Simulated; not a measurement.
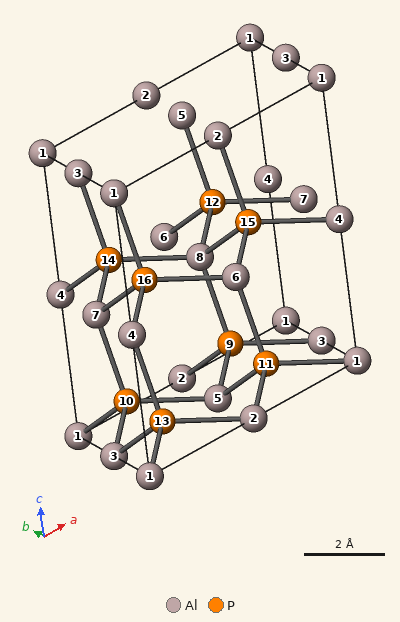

**Figure 1.** The input geometry (ball-and-stick view of the cell of the calculation, seen slightly off an axis; atoms are numbered from 1 in the order of the input). Near neighbours in the crystal (not all of them lie inside the picture): Al has 4 P at 2.37 Å; P has 4 Al at 2.37 Å.

Run report: AlP, molecular dynamics (part 1 of 3)

System: AlP (16 atoms in the cell).
Method: DFT PBE, scalar-relativistic, plane waves, PAW, no spin polarisation.

The structure derives from an entry of the Crystallography Open Database. Some settings of this run were made unusual or wrong on purpose. Figures and captions count atoms from 1; the log counts them from 0 in places.

Input file
```yaml
crystal:
  lattice:
    - [-5.4691097676, 5.4691097676, 0.0]
    - [-5.4691097676, 0.0, 5.4691097676]
    - [0.0, 5.4691097676, 5.4691097676]
  atoms:
    - { symbol: Al, position: [0.0, 0.0, 0.0] }
    - { symbol: Al, position: [0.5, 0.0, 0.0] }
    - { symbol: Al, position: [0.0, 0.5, 0.0] }
    - { symbol: Al, position: [0.0, 0.0, 0.5] }
    - { symbol: Al, position: [0.5, 0.5, 0.0] }
    - { symbol: Al, position: [0.5, 0.0, 0.5] }
    - { symbol: Al, position: [0.0, 0.5, 0.5] }
    - { symbol: Al, position: [0.5, 0.5, 0.5] }
    - { symbol: P, position: [0.625, 0.625, 0.125] }
    - { symbol: P, position: [0.125, 0.625, 0.125] }
    - { symbol: P, position: [0.625, 0.125, 0.125] }
    - { symbol: P, position: [0.625, 0.625, 0.625] }
    - { symbol: P, position: [0.125, 0.125, 0.125] }
    - { symbol: P, position: [0.125, 0.625, 0.625] }
    - { symbol: P, position: [0.625, 0.125, 0.625] }
    - { symbol: P, position: [0.125, 0.125, 0.625] }
basis:
  ecutwfc: 420
kpoints:
  mp_grid: { grid: [2, 2, 2], shift: [0.5, 0.5, 0.5] }
hamiltonian:
  xc: pbe
scf:
  occupations: { method: fermi_dirac, width: 0.0388 }
  lower_state_search: "off"
  convergence: { dr2_threshold: 1.0e-07 }
output:
  forces: true
  stress: true
md:
  timestep: 12.0
  n_steps: 30
  ensemble: nvt_langevin
  temperature: 450.0
  initial_velocities: maxwell_boltzmann
  seed: 69140
  friction: 0.02
```

Machine: 4 threads of an x86-64 CPU, shared host.

Launched with:
```bash
dft run input.yaml --threads 4 --pin off --max-ram 5120MiB --backend cpu --events-out ev --progress --plain --runs-dir out
```

Log
```
Warning: md: disabling space-group detection — thermal motion breaks the input geometry's symmetry, so no spatial operation reduces the k-mesh or symmetrises the density; time reversal is kept, so that k and −k are solved as one point where they differ and the mesh holds both, and exact exchange and, on two spinor components, a DFT+U term hold to it where the run has them: on two components no moment then forms, and a state that bears one, which a typed moment (crystal.atoms[].spin; refused beside efield: under a hybrid functional) reaches, can lie lower, under hf by electronvolts; crystal.symmetry.detect: false (a key that needs symmetry detection or time reversal refuses this as the deck is read) with time_reversal: false beside it drops time reversal too
Warning: output.stress: scf.convergence.dr2_threshold = 1e-7 eV (the SCF's general default) is looser than the 1.6e-9 eV advised for a printed stress (1e-10 eV for each atom of the cell: 16). What an SCF threshold leaves in a stress goes as its square root, and in the free energy as the threshold itself, and one threshold admits the most on a small cell: of the crystals measured, under no hybrid functional and no lock of the moments, on runs that ended without the residual-converged pass, on stresses that held no estimate of that error, the worst erred by over 100 MPa in a component at 1e-7 eV an atom and by under 5 at 1e-10. Set scf.convergence.dr2_threshold to 1.6e-9 eV or tighter. The threshold is an SCF's pass mark: one that does not reach it within its budget of iterations ends unconverged, or closes short of it on a stop that the run arms, and scf.convergence.dr2_threshold's page says what that costs each kind of run
Engine: dft, x86_64-unknown-linux-gnu
Pseudopotentials: kind: paw
Pseudopotential: Al, paw, valence charge 3, recommended cutoff 420 eV (normal), Al.paw
Pseudopotential: P, paw, valence charge 5, recommended cutoff 420 eV (normal), P.paw
Functional definition: PBE
  parameter kappa = 0.804
  parameter beta = 0.06672455060314922
  exchange = pbe_x(kappa = kappa, mu = beta*pi^2/3)
  correlation = pbe_c(beta = beta)
Crystal: 16 atoms, lattice volume = 327.175 Å³
Basis set: ecut = 420 eV, 6375 PW (Γ), exchange–correlation on 108×108×108 points (8 copies of the dense FFT grid, shifted against one another)
Bands: 48, of which v1, the nominal top of the filled ones, is band 32 counted from 1 (31 counted from 0)
Symmetry: 1 space group operations
k-points: 4 of 8 (time reversal used)
Non-local potential: Al, projectors of the file, l = 0: 2, l = 1: 2, l = 2: 1
Non-local potential: P, projectors of the file, l = 0: 2, l = 1: 2, l = 2: 2
PAW form: soft (Blöchl's): semilocal exchange-correlation on the pseudo side does not see the compensation charge
PAW one-centre angular grid: Al, 110 points (default); XC on 64 Gauss nodes
PAW one-centre angular grid: P, 110 points (default); XC on 64 Gauss nodes
Initial density: superposition of atomic densities (neutral atoms: chi_scale 0, normalization atom), corrected by the library's trained network
Initial wavefunctions: pseudopotential atomic-orbital guess
Functional: x = pbe(κ = 0.804, μ = 0.2195149727645171), c = pbe(β = 0.06672455060314922)
SCF iter   1: F=—  HF=-10355.508698 eV  |F-HF|=—  |Δ(HF+E_count)|=         —  Δρ=1.88e-3  dr2=1.45e-2  ethr=1.77e-3  ⟨swp⟩=10.8  Hψ=1207  notcnv=0  defer=3
preconditioner: auto → Resta (q_TF=auto, 2.079 Å⁻¹)  ε∞=4.8  [insulator: Δε(μ)=2.194 eV  Ē_g=8.465 eV  σ=0.039 eV  W_gap=1.00  n_scr=58 (ndim 8)  ℏωp=16.4 eV  f_vac=0.000  D(μ)=0.00/eV (n_scr^D=0)  ε∞_Penn≈4.8]
SCF iter   2: F=—  HF=-10355.507861 eV  |F-HF|=—  |Δ(HF+E_count)|=   8.37e-4  Δρ=1.03e-3  dr2=3.67e-3  ethr=2.26e-5  ⟨swp⟩=2.8  Hψ=398  notcnv=0  defer=12
SCF iter   3: F=—  HF=-10355.508118 eV  |F-HF|=—  |Δ(HF+E_count)|=   2.57e-4  Δρ=2.18e-4  dr2=2.21e-4  ethr=5.74e-6  ⟨swp⟩=2.0  Hψ=261  notcnv=0  defer=12
SCF iter   4: F=—  HF=-10355.508190 eV  |F-HF|=—  |Δ(HF+E_count)|=   7.19e-5  Δρ=4.71e-5  dr2=9.21e-6  ethr=3.46e-7  ⟨swp⟩=3.0  Hψ=298  notcnv=0  defer=12
SCF iter   5: F=—  HF=-10355.508225 eV  |F-HF|=—  |Δ(HF+E_count)|=   3.55e-5  Δρ=8.37e-6  dr2=4.41e-7  ethr=1.44e-8  ⟨swp⟩=2.0  Hψ=286  notcnv=0  defer=12
SCF iter   6: F=-10355.508226 eV  HF=-10355.508226 eV  |F-HF|=2.42e-9  |Δ(HF+E_count)|=   2.69e-7  Δρ=2.52e-6  dr2=4.11e-8  ethr=1.56e-10  ⟨swp⟩=5.2  Hψ=667  notcnv=0
SCF 1 converged in 6 iterations: F = -10355.508226 eV  dr2 = 4.11e-8
  greatest PAW one-centre occupation: 0.780 electrons in one spin orbital (limit 2), on the P atom at site 9 (counted from 0), in its partial waves of l = 0
md step     0: t =     0.00 fs  T =   421.9 K  F+E_penalty+E_count = -10355.50822569 eV  E_kin = 0.872505 eV  P_inst = 2.1111 GPa  (6 SCF iters)
Initial density: handed on by an earlier stage of this run
Initial wavefunctions: those handed on with the density
iter 1 solved again at ethr=1.89e-4 eV; its pass at ethr=3.10e-3 eV (dr2=1.21e-1 eV) is discarded
SCF iter   1: F=—  HF=-10355.213249 eV  |F-HF|=—  |Δ(HF+E_count)|=         —  Δρ=5.19e-3  dr2=1.28e-1  ethr=1.89e-4  ⟨swp⟩=3.5  Hψ=1528  notcnv=0
preconditioner: auto → Resta (q_TF=auto, 2.079 Å⁻¹)  ε∞=4.8  [insulator: Δε(μ)=2.013 eV  Ē_g=8.460 eV  σ=0.039 eV  W_gap=1.00  n_scr=58 (ndim 8)  ℏωp=16.4 eV  f_vac=0.000  D(μ)=0.00/eV (n_scr^D=0)  ε∞_Penn≈4.8]
SCF iter   2: F=—  HF=-10355.193022 eV  |F-HF|=—  |Δ(HF+E_count)|=   2.02e-2  Δρ=2.74e-3  dr2=2.51e-2  ethr=1.89e-4  ⟨swp⟩=3.5  Hψ=326  notcnv=0
SCF iter   3: F=—  HF=-10355.190588 eV  |F-HF|=—  |Δ(HF+E_count)|=   2.43e-3  Δρ=6.02e-4  dr2=1.30e-3  ethr=3.92e-5  ⟨swp⟩=2.5  Hψ=287  notcnv=0
SCF iter   4: F=—  HF=-10355.190673 eV  |F-HF|=—  |Δ(HF+E_count)|=   8.54e-5  Δρ=8.69e-5  dr2=4.58e-5  ethr=2.03e-6  ⟨swp⟩=3.0  Hψ=346  notcnv=0
SCF iter   5: F=—  HF=-10355.190718 eV  |F-HF|=—  |Δ(HF+E_count)|=   4.45e-5  Δρ=2.84e-5  dr2=4.41e-6  ethr=7.15e-8  ⟨swp⟩=2.0  Hψ=296  notcnv=0
SCF iter   6: F=—  HF=-10355.190721 eV  |F-HF|=—  |Δ(HF+E_count)|=   3.06e-6  Δρ=6.56e-6  dr2=2.48e-7  ethr=6.89e-9  ⟨swp⟩=2.0  Hψ=296  notcnv=0
SCF iter   7: F=-10355.190721 eV  HF=-10355.190721 eV  |F-HF|=8.53e-9  |Δ(HF+E_count)|=   1.55e-7  Δρ=1.75e-6  dr2=1.57e-8  ethr=1.56e-10  ⟨swp⟩=5.0  Hψ=666  notcnv=0
SCF 2 converged in 7 iterations: F = -10355.190721 eV  dr2 = 1.57e-8
  greatest PAW one-centre occupation: 0.782 electrons in one spin orbital (limit 2), on the P atom at site 9 (counted from 0), in its partial waves of l = 0
md step     1: t =    12.00 fs  T =   285.5 K  F+E_penalty+E_count = -10355.19072086 eV  E_kin = 0.590524 eV  P_inst = 2.1912 GPa  (7 SCF iters)
[... from here on the SCF iterations and repeated set-up lines of each step are left out, up to the last step ...]
SCF 3 converged in 7 iterations: F = -10355.012000 eV  dr2 = 2.42e-8
md step     2: t =    24.00 fs  T =   266.7 K  F+E_penalty+E_count = -10355.01200004 eV  E_kin = 0.551559 eV  P_inst = 2.1000 GPa  (7 SCF iters)
SCF 4 converged in 7 iterations: F = -10354.997741 eV  dr2 = 3.48e-8
md step     3: t =    36.00 fs  T =   343.2 K  F+E_penalty+E_count = -10354.99774073 eV  E_kin = 0.709748 eV  P_inst = 1.9195 GPa  (7 SCF iters)
SCF 5 converged in 7 iterations: F = -10354.760917 eV  dr2 = 1.98e-8
md step     4: t =    48.00 fs  T =   253.8 K  F+E_penalty+E_count = -10354.76091696 eV  E_kin = 0.524883 eV  P_inst = 1.8648 GPa  (7 SCF iters)
SCF 6 converged in 7 iterations: F = -10354.672537 eV  dr2 = 9.24e-9
md step     5: t =    60.00 fs  T =   279.3 K  F+E_penalty+E_count = -10354.67253691 eV  E_kin = 0.577731 eV  P_inst = 1.9177 GPa  (7 SCF iters)
SCF 7 converged in 7 iterations: F = -10354.732138 eV  dr2 = 1.82e-8
md step     6: t =    72.00 fs  T =   330.3 K  F+E_penalty+E_count = -10354.73213773 eV  E_kin = 0.683165 eV  P_inst = 1.7771 GPa  (7 SCF iters)
SCF 8 converged in 7 iterations: F = -10354.670651 eV  dr2 = 1.52e-8
md step     7: t =    84.00 fs  T =   242.5 K  F+E_penalty+E_count = -10354.67065051 eV  E_kin = 0.501435 eV  P_inst = 1.6142 GPa  (7 SCF iters)
SCF 9 converged in 7 iterations: F = -10354.660849 eV  dr2 = 2.13e-8
md step     8: t =    96.00 fs  T =   302.7 K  F+E_penalty+E_count = -10354.66084885 eV  E_kin = 0.626091 eV  P_inst = 1.6965 GPa  (7 SCF iters)
SCF 10 converged in 7 iterations: F = -10354.630072 eV  dr2 = 3.46e-8
md step     9: t =   108.00 fs  T =   351.9 K  F+E_penalty+E_count = -10354.63007176 eV  E_kin = 0.727826 eV  P_inst = 1.9768 GPa  (7 SCF iters)
SCF 11 converged in 7 iterations: F = -10354.708996 eV  dr2 = 1.97e-8
md step    10: t =   120.00 fs  T =   435.2 K  F+E_penalty+E_count = -10354.70899585 eV  E_kin = 0.900039 eV  P_inst = 2.1529 GPa  (7 SCF iters)
SCF 12 converged in 7 iterations: F = -10354.651615 eV  dr2 = 2.05e-8
md step    11: t =   132.00 fs  T =   426.2 K  F+E_penalty+E_count = -10354.65161497 eV  E_kin = 0.881450 eV  P_inst = 2.2622 GPa  (7 SCF iters)
SCF 13 converged in 7 iterations: F = -10354.383300 eV  dr2 = 2.16e-8
md step    12: t =   144.00 fs  T =   417.4 K  F+E_penalty+E_count = -10354.38330014 eV  E_kin = 0.863245 eV  P_inst = 2.5017 GPa  (7 SCF iters)
SCF 14 converged in 7 iterations: F = -10354.488052 eV  dr2 = 4.66e-8
md step    13: t =   156.00 fs  T =   486.6 K  F+E_penalty+E_count = -10354.48805180 eV  E_kin = 1.006374 eV  P_inst = 2.2589 GPa  (7 SCF iters)
SCF 15 converged in 7 iterations: F = -10354.546521 eV  dr2 = 2.17e-8
md step    14: t =   168.00 fs  T =   405.5 K  F+E_penalty+E_count = -10354.54652056 eV  E_kin = 0.838613 eV  P_inst = 1.8107 GPa  (7 SCF iters)
SCF 16 converged in 7 iterations: F = -10354.366475 eV  dr2 = 2.50e-8
md step    15: t =   180.00 fs  T =   303.5 K  F+E_penalty+E_count = -10354.36647486 eV  E_kin = 0.627681 eV  P_inst = 1.8174 GPa  (7 SCF iters)
SCF 17 converged in 7 iterations: F = -10354.645655 eV  dr2 = 1.64e-8
md step    16: t =   192.00 fs  T =   552.9 K  F+E_penalty+E_count = -10354.64565518 eV  E_kin = 1.143423 eV  P_inst = 1.7999 GPa  (7 SCF iters)
SCF 18 converged in 7 iterations: F = -10354.419154 eV  dr2 = 2.66e-8
md step    17: t =   204.00 fs  T =   292.6 K  F+E_penalty+E_count = -10354.41915444 eV  E_kin = 0.605054 eV  P_inst = 2.0251 GPa  (7 SCF iters)
SCF 19 converged in 7 iterations: F = -10354.764528 eV  dr2 = 1.47e-8
md step    18: t =   216.00 fs  T =   532.7 K  F+E_penalty+E_count = -10354.76452800 eV  E_kin = 1.101810 eV  P_inst = 2.1533 GPa  (7 SCF iters)
SCF 20 converged in 7 iterations: F = -10354.768892 eV  dr2 = 3.17e-8
md step    19: t =   228.00 fs  T =   454.1 K  F+E_penalty+E_count = -10354.76889185 eV  E_kin = 0.939225 eV  P_inst = 2.1758 GPa  (7 SCF iters)
SCF 21 converged in 7 iterations: F = -10354.547819 eV  dr2 = 3.53e-8
md step    20: t =   240.00 fs  T =   312.3 K  F+E_penalty+E_count = -10354.54781890 eV  E_kin = 0.645844 eV  P_inst = 2.1605 GPa  (7 SCF iters)
SCF 22 converged in 7 iterations: F = -10354.617995 eV  dr2 = 4.76e-8
md step    21: t =   252.00 fs  T =   436.5 K  F+E_penalty+E_count = -10354.61799457 eV  E_kin = 0.902742 eV  P_inst = 2.1276 GPa  (7 SCF iters)
SCF 23 converged in 7 iterations: F = -10354.642640 eV  dr2 = 3.42e-8
md step    22: t =   264.00 fs  T =   368.9 K  F+E_penalty+E_count = -10354.64263995 eV  E_kin = 0.762971 eV  P_inst = 1.9647 GPa  (7 SCF iters)
SCF 24 converged in 7 iterations: F = -10354.568737 eV  dr2 = 2.60e-8
md step    23: t =   276.00 fs  T =   344.7 K  F+E_penalty+E_count = -10354.56873735 eV  E_kin = 0.712880 eV  P_inst = 1.9234 GPa  (7 SCF iters)
SCF 25 converged in 7 iterations: F = -10354.537534 eV  dr2 = 1.41e-8
md step    24: t =   288.00 fs  T =   322.0 K  F+E_penalty+E_count = -10354.53753411 eV  E_kin = 0.665879 eV  P_inst = 1.9277 GPa  (7 SCF iters)
SCF 26 converged in 7 iterations: F = -10354.582501 eV  dr2 = 2.51e-8
md step    25: t =   300.00 fs  T =   275.2 K  F+E_penalty+E_count = -10354.58250076 eV  E_kin = 0.569067 eV  P_inst = 1.9662 GPa  (7 SCF iters)
SCF 27 converged in 7 iterations: F = -10354.867067 eV  dr2 = 1.03e-8
md step    26: t =   312.00 fs  T =   365.1 K  F+E_penalty+E_count = -10354.86706665 eV  E_kin = 0.755175 eV  P_inst = 1.9284 GPa  (7 SCF iters)
SCF 28 converged in 7 iterations: F = -10354.963690 eV  dr2 = 3.33e-8
md step    27: t =   324.00 fs  T =   375.2 K  F+E_penalty+E_count = -10354.96369004 eV  E_kin = 0.775875 eV  P_inst = 1.8973 GPa  (7 SCF iters)
SCF 29 converged in 7 iterations: F = -10354.477650 eV  dr2 = 1.01e-8
md step    28: t =   336.00 fs  T =   381.3 K  F+E_penalty+E_count = -10354.47765036 eV  E_kin = 0.788506 eV  P_inst = 2.3389 GPa  (7 SCF iters)
SCF 30 converged in 7 iterations: F = -10354.504539 eV  dr2 = 3.21e-8
md step    29: t =   348.00 fs  T =   424.7 K  F+E_penalty+E_count = -10354.50453850 eV  E_kin = 0.878279 eV  P_inst = 2.4173 GPa  (7 SCF iters)
iter 1 solved again at ethr=3.57e-4 eV; its pass at ethr=3.10e-3 eV (dr2=2.29e-1 eV) is discarded
SCF iter   1: F=—  HF=-10354.930631 eV  |F-HF|=—  |Δ(HF+E_count)|=         —  Δρ=6.48e-3  dr2=2.34e-1  ethr=3.57e-4  ⟨swp⟩=3.8  Hψ=1360  notcnv=0
preconditioner: auto → Resta (q_TF=auto, 2.079 Å⁻¹)  ε∞=4.8  [insulator: Δε(μ)=1.867 eV  Ē_g=8.426 eV  σ=0.039 eV  W_gap=1.00  n_scr=58 (ndim 8)  ℏωp=16.4 eV  f_vac=0.000  D(μ)=0.00/eV (n_scr^D=0)  ε∞_Penn≈4.8]
SCF iter   2: F=—  HF=-10354.886905 eV  |F-HF|=—  |Δ(HF+E_count)|=   4.37e-2  Δρ=3.35e-3  dr2=4.98e-2  ethr=3.57e-4  ⟨swp⟩=4.2  Hψ=340  notcnv=0
SCF iter   3: F=—  HF=-10354.878127 eV  |F-HF|=—  |Δ(HF+E_count)|=   8.78e-3  Δρ=7.58e-4  dr2=2.85e-3  ethr=7.78e-5  ⟨swp⟩=5.2  Hψ=398  notcnv=0
SCF iter   4: F=—  HF=-10354.877911 eV  |F-HF|=—  |Δ(HF+E_count)|=   2.17e-4  Δρ=1.31e-4  dr2=1.65e-4  ethr=4.46e-6  ⟨swp⟩=2.5  Hψ=299  notcnv=0
SCF iter   5: F=—  HF=-10354.877934 eV  |F-HF|=—  |Δ(HF+E_count)|=   2.36e-5  Δρ=4.74e-5  dr2=1.02e-5  ethr=2.58e-7  ⟨swp⟩=2.8  Hψ=318  notcnv=0
SCF iter   6: F=—  HF=-10354.877952 eV  |F-HF|=—  |Δ(HF+E_count)|=   1.75e-5  Δρ=9.93e-6  dr2=6.06e-7  ethr=1.59e-8  ⟨swp⟩=2.0  Hψ=306  notcnv=0
SCF iter   7: F=-10354.877952 eV  HF=-10354.877952 eV  |F-HF|=1.05e-8  |Δ(HF+E_count)|=   3.12e-7  Δρ=2.46e-6  dr2=3.32e-8  ethr=1.56e-10  ⟨swp⟩=5.0  Hψ=667  notcnv=0
SCF 31 converged in 7 iterations: F = -10354.877952 eV  dr2 = 3.32e-8
  greatest PAW one-centre occupation: 0.783 electrons in one spin orbital (limit 2), on the P atom at site 14 (counted from 0), in its partial waves of l = 0
md step    30: t =   360.00 fs  T =   445.7 K  F+E_penalty+E_count = -10354.87795207 eV  E_kin = 0.921695 eV  P_inst = 2.1684 GPa  (7 SCF iters)
```

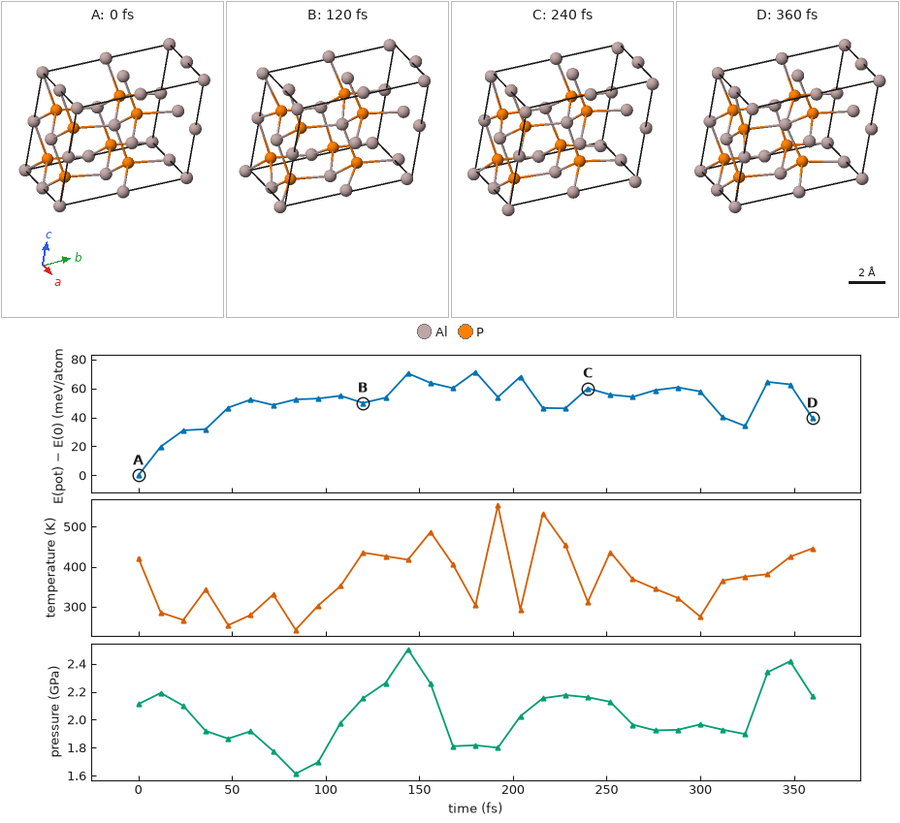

**Figure 2.** Frames of the molecular dynamics (ball-and-stick, reduced simulation cell, seen slightly off an axis) above the curves, on which the letters mark them. The trajectory kept here has 31 frames over 360 fs. The temperature starts at 422 K, ranges from 242 to 553 K and averages 387 K over the second half. The potential energy ends 39.4 meV/atom above its first value. With the common drift removed, the root-mean-square displacement is 0.14 Å, and P15 has moved furthest (0.25 Å).

```
SCF converged after 7 iterations
Free energy (F): -10354.877952 eV
Harris-Foulkes:  -10354.877952 eV  (|F-HF|=1.05e-8)
Internal energy: -10354.877952 eV  (E = F + TS)
E sigma→0 (E₀):  -10354.877952 eV
Fermi energy:    5.883324 eV
--- Per-component energies (eV) ---
  E_band       = 37.019139
  E_kinetic    = 749.701033
  E_local      = -660.642776  (includes V_loc(G=0)·N_el)
  E_nonlocal   = 357.032621
  E_hartree    = 200.906096
  E_xc         = -811.931630
  E_vxc        = -719.988617  (∫ρ·V_xc dr)
  E_paw        = -8295.262762  (= ΣΔE_a)
  E_vpaw       = -90.895662  (= ΣTr[D̂ρ^β])
  E_aug_tail   = 0.000007  (compensation charges beyond the density's cutoff)
  E_ewald      = -1894.680540
  E_smearing   = -0.000000  (= −TS)
  E_closure    = -0.000000  (closes the sum)
  Σ components = -10354.877952   (vs F -10354.877952, Δ=0.00e0)
```

The PBE dynamics run behind this (16 atoms in its input) took 27 s of wall time on 4 threads (processor not recorded). The program was a development build.
